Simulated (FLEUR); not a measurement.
## Li: 7 runs along one coordinate

System: Li (1 atom in the cell).
Method: Kohn-Sham DFT of a periodic cell, PBE, all-electron, no spin polarisation (FLEUR MaX-R8.1 (later development tree)).

The 7 runs differ only in the geometry, by an even scaling of the cell at fixed fractional positions. The structure derives from an entry of the Crystallography Open Database.

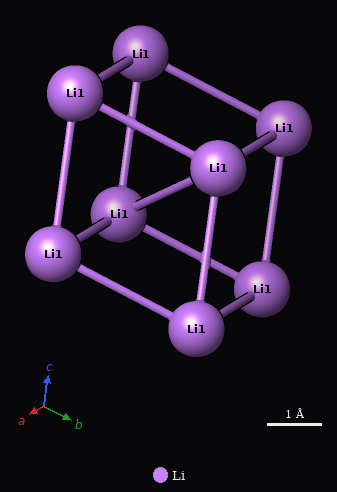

Figure 1. The structure of run 4 (ball-and-stick view of the cell of the calculation, seen slightly off an axis; atoms are numbered from 1 in the order of the input).

### Input of run 4
```
<?xml version="1.0" encoding="UTF-8" standalone="no"?>
<fleurInput fleurInputVersion="0.39">
   <comment>
      Li                                                                                                  
   </comment>
   <calculationSetup>
      <cutoffs Kmax="4.1" Gmax="12.7" GmaxXC="12.7" numbands="0"/>
      <scfLoop itmax="60" minDistance="0.00001" maxIterBroyd="15" imix="Anderson" alpha="0.05" precondParam="0.0" spinf="2.0" sdNocoIR="T"/>
      <coreElectrons ctail="T" frcor="F" kcrel="0" coretail_lmax="0"/>
      <xcFunctional name="pbe" relativisticCorrections="F"/>
      <magnetism jspins="1"/>
      <soc l_soc="F" theta="0.0" phi="0.0" spav="F"/>
      <expertModes spex="0" secvar="F"/>
      <geometryOptimization l_f="T" forcealpha="1.0" forcemix="BFGS" epsdisp="0.0005" epsforce="0.0002"/>
      <ldaU l_linMix="F" mixParam="0.05" spinf="1.0"/>
   </calculationSetup>
   <cell>
      <bzIntegration valenceElectrons="3.0" mode="hist" fermiSmearingEnergy="0.00183747">
         <kPointListSelection listName="default-1"/>
         <!-- k-points included here -->
         <xi:include xmlns:xi="http://www.w3.org/2001/XInclude" href="kpts.xml"> </xi:include>
      </bzIntegration>
      <!-- symmetry operations included here -->
      <xi:include xmlns:xi="http://www.w3.org/2001/XInclude" href="sym.xml"> </xi:include>
      <bulkLattice scale="1.0">
         <bravaisMatrix>
            <row-1>   -3.3158079445293898     3.3158079445293898     3.3158079445293898</row-1>
            <row-2>    3.3158079445293898    -3.3158079445293898     3.3158079445293898</row-2>
            <row-3>    3.3158079445293898     3.3158079445293898    -3.3158079445293898</row-3>
         </bravaisMatrix>
      </bulkLattice>
   </cell>
   <atomSpecies>
      <species name="Lithium (Li)" element="Li" atomicNumber="3">
         <mtSphere radius="2.61" gridPoints="879" logIncrement="0.012"/>
         <atomicCutoffs lmax="11" lnonsphr="8"/>
         <electronConfig flipSpins="F">
            <coreConfig></coreConfig>
            <valenceConfig>(1s1/2) (2s1/2)</valenceConfig>
            <stateOccupation state="(2s1/2)" spinUp="0.500000" spinDown="0.500000"/>
         </electronConfig>
         <energyParameters s="2" p="2" d="3" f="4"/>
         <lo type="SCLO" l="0" n="1" eDeriv="0"/>
         <lo type="SCLO" l="1" n="2" eDeriv="2"/>
         <lo type="SCLO" l="2" n="3" eDeriv="2"/>
      </species>
   </atomSpecies>
   <atomGroups>
      <atomGroup species="Lithium (Li)">
         <relPos label="                   1">.0000000000 .0000000000 .0000000000</relPos>
         <force calculate="T" relaxXYZ="TTT"/>
      </atomGroup>
   </atomGroups>
   <output dos="F" band="F" slice="F">
      <checks vchk="F" cdinf="F"/>
      <bandDOS minEnergy="-.5*Htr" maxEnergy="0.5*Htr" sigma="0.015" storeEVData="T"/>
      <vacuumDOS vacdos="F" integ="F" star="F" nstars="0" locx1="0.0" locy1="0.0" locx2="0.0" locy2="0.0" nstm="0" tworkf="0.0"/>
      <unfoldingBand unfoldBand="F" supercellX="1" supercellY="1" supercellZ="1"/>
      <plotting iplot="0" polar="F">
         <plot TwoD="T" vec1="  1.0  0.0  0.0" vec2="  0.0  1.0  0.0" vec3="  0.0  0.0  1.0" zero="  0.0  0.0  0.0" file="plot"/>
      </plotting>
      <chargeDensitySlicing numkpt="0" minEigenval="0.0" maxEigenval="0.0" nnne="0" pallst="F"/>
      <specialOutput eonly="F"/>
      <moessbauerParams electricFieldGradient="T" isomerShift="T" coreHyperfine="T" valenceHyperfine="T"/>
      <magneticCircularDichroism mcd="F" energyLo="-10.0" energyUp="0.0"/>
   </output>
  <!-- We include the file relax.xml here to enable relaxations (see documentation) -->
  <xi:include xmlns:xi="http://www.w3.org/2001/XInclude" href="relax.xml"> <xi:fallback/> </xi:include>
</fleurInput>
```

Command:
```bash
inpgen -f crystal.txt -profile fastHighL; fleur_MPI
```

Lattice vectors (Å) and fractional positions of run 4:
```
  -1.754650    1.754650    1.754650
   1.754650   -1.754650    1.754650
   1.754650    1.754650   -1.754650
Li  0.000000  0.000000  0.000000
```

Run 6 has the same physical settings and fractional positions; its lattice vectors (Å) are:
```
  -1.777740    1.777740    1.777740
   1.777740   -1.777740    1.777740
   1.777740    1.777740   -1.777740
```

### Results, with one run withheld

| run | volume per atom (Å³) | free energy per atom, from the lowest run given (meV) |
| --- | --- | --- |
| 1 | 20.312 | 0.00 |
| 2 | 20.744 | 0.51 |
| 3 | 21.177 | 1.73 |
| 4 | 21.609 | 3.62 |
| 5 | 22.041 | 6.11 |
| 6 | 22.473 | ? |
| 7 | 22.905 | 12.68 |

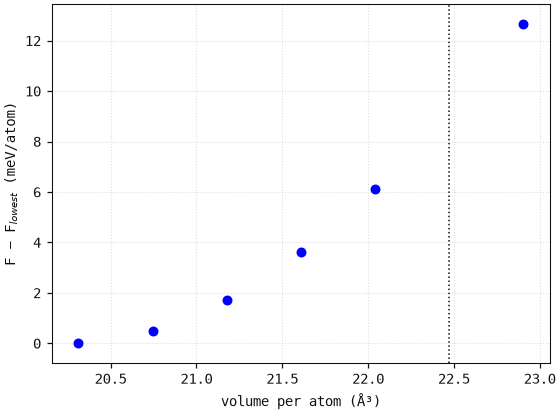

Figure 2. Free energy per atom of the runs given; the dotted line marks run 6.

What should run 6 give?

A cubic polynomial in V^(−2/3) (the Birch–Murnaghan form), fitted to the 6 runs given, misses them by under 0.01 meV per atom. With x = V^(−2/3) − 0.12959 Å⁻², it reads F = 2.7898 − 1120.4 x + 1.1359e+05 x² − 2.8075e+05 x³ (meV per atom). At run 6 it gives 9.14 meV per atom, and the run itself gives 9.15. The fit has no minimum inside this range.

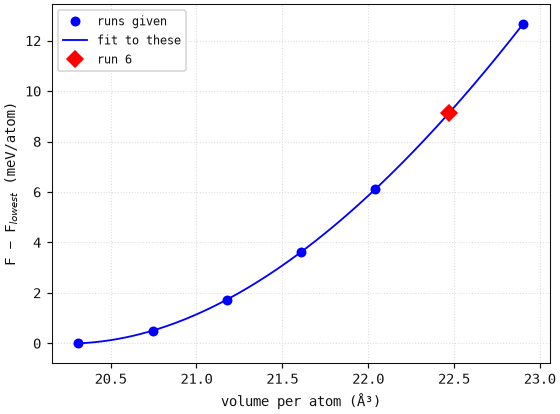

Figure 3. The fit and the withheld run.

### Output (run 6)
```
Welcome to FLEUR        (www.flapw.de)
      MaX-Release 8.1          (www.max-centre.eu)

 ========== k-point set info ==========
 Selected k-point list: default-1
 k-point list type: mesh
 11 x 11 x 11
 Number of k points: 56

 ------------Calculation Setup---------------------------
 Number of MPI-tasks      :            1
 Number of PE/node        :            1
 Number of OMP-threads    :            1
 Most efficient MPI parallelization for:
           1           2           4           7           8          14          28          56
 Additional eigenvalue parallelization possible
 Number of basis functions:          197
 Approximate size of matrices (H+S) per k-point:         0.001 GB
 --------------------------------------------------------
Nuclear radius smaller than smallest radial mesh point for atom type 1 -- skipping its core isomer shift
Nuclear radius smaller than smallest radial mesh point for atom type 1 -- skipping its isomer shift

 Iteration:     1   Distance:       0.81847652 me/bohr^3
Nuclear radius smaller than smallest radial mesh point for atom type 1 -- skipping its core isomer shift
Nuclear radius smaller than smallest radial mesh point for atom type 1 -- skipping its isomer shift

 Iteration:     2   Distance:       0.76608343 me/bohr^3
Nuclear radius smaller than smallest radial mesh point for atom type 1 -- skipping its core isomer shift
Nuclear radius smaller than smallest radial mesh point for atom type 1 -- skipping its isomer shift

 Iteration:     3   Distance:       0.06314768 me/bohr^3
Nuclear radius smaller than smallest radial mesh point for atom type 1 -- skipping its core isomer shift
Nuclear radius smaller than smallest radial mesh point for atom type 1 -- skipping its isomer shift

 Iteration:     4   Distance:       0.00471096 me/bohr^3
Nuclear radius smaller than smallest radial mesh point for atom type 1 -- skipping its core isomer shift
Nuclear radius smaller than smallest radial mesh point for atom type 1 -- skipping its isomer shift

 Iteration:     5   Distance:       0.00235504 me/bohr^3
Nuclear radius smaller than smallest radial mesh point for atom type 1 -- skipping its core isomer shift
Nuclear radius smaller than smallest radial mesh point for atom type 1 -- skipping its isomer shift

 Iteration:     6   Distance:       0.00006700 me/bohr^3
Nuclear radius smaller than smallest radial mesh point for atom type 1 -- skipping its core isomer shift
Nuclear radius smaller than smallest radial mesh point for atom type 1 -- skipping its isomer shift

 Iteration:     7   Distance:       0.00005778 me/bohr^3
Nuclear radius smaller than smallest radial mesh point for atom type 1 -- skipping its core isomer shift
Nuclear radius smaller than smallest radial mesh point for atom type 1 -- skipping its isomer shift

 Iteration:     8   Distance:       0.00000060 me/bohr^3

 ********************************************************************
 Run finished successfully
 Stop message:
   all done
 ********************************************************************
```

Wall-clock times: PBE equation of state (6 runs), 6.6 to 7.3 s each; PBE single point, 11 s. They ran on one thread of Arm Neoverse V1. This isn't a like-for-like benchmark. The hosts were shared with other jobs, which can slow a run.
